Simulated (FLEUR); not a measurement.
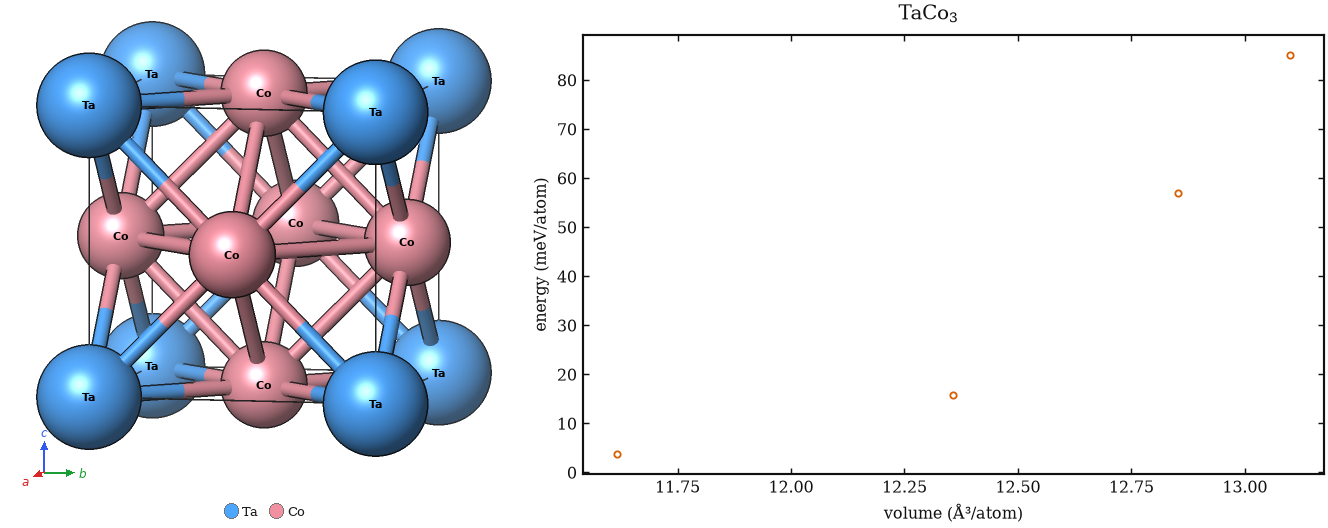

Plotted: energy against volume for TaCo₃, space group Pm-3m (No. 221). The conventional cell is drawn beside the plot.

Cell as given: a = 3.670 Å, b = 3.670 Å, c = 3.670 Å, α = 90.00°, β = 90.00°, γ = 90.00°; 4 atoms.

How it was computed, with FLEUR MaX-R8.1 (later development tree): all-electron LAPW DFT, collinear spins; energies at scaled volumes of the given cell, shape and fractions fixed, counted from the fit's minimum, third-order Birch-Murnaghan fit. Level: r2SCAN, collinear spin.

```csv
setting,value
k mesh,7×7×7
occupations,Fermi–Dirac
smearing width,0.05 eV
potentials,all electron
program settings,"basis FLAPW, kmax 4.97 1/bohr"
```

The point at volume 11.86 Å³/atom is left out of the plot. What does the calculation give there?

```
volume (Å³/atom)  energy (meV/atom)
           11.86               0.05
```
